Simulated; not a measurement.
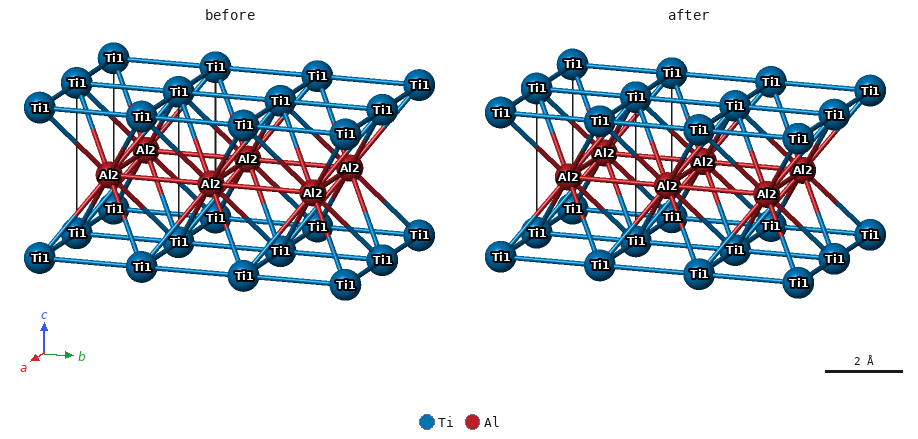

Left: a symmetric starting cell of TiAl. Right: the same structure after one change, at the same scale. Style: ball-and-stick. Shown: the cell of the calculation, repeated 2 × 3 × 1 with one cell outlined, slightly off an axis.

All numbers below come from an electronic-structure code, DFT PBE, scalar-relativistic, plane waves, PAW. Settings: plane-wave cutoff 420 eV; k-point mesh 14 × 14 × 10; occupations gaussian; smearing width 0.1 eV; no spin polarisation.

**What was changed?**

The cell is strained by −4.1 % along c and −2.6 % across it (volume −9.1 %), the atoms keeping their fractional coordinates. No relaxation follows. The starting cell wasn't computed here and needn't be at equilibrium, so pressure and forces aren't due to the change alone.

**How do the computed properties respond?**

The pressure is 11.9 GPa (not all of it need come from the change, since the unchanged cell can be under pressure at this level too). The principal stresses (compression positive) are 13.2 GPa along c and 11.3 GPa across it. All forces vanish by symmetry. Among the bonded contacts that change: Al–Ti 2.854 → 2.757 Å, Ti–Ti 2.837 → 2.763 Å, Al–Al 2.837 → 2.763 Å. The space group stays P4/mmm (No. 123).

The PBE single point behind this (2 atoms in its input) took 11 s of wall time on one thread (processor not recorded). Command: `dft run input.yaml --threads 1 --pin off --max-ram 1331MiB --backend cpu --events-out ev --progress --plain --runs-dir out`. The program was a development build.
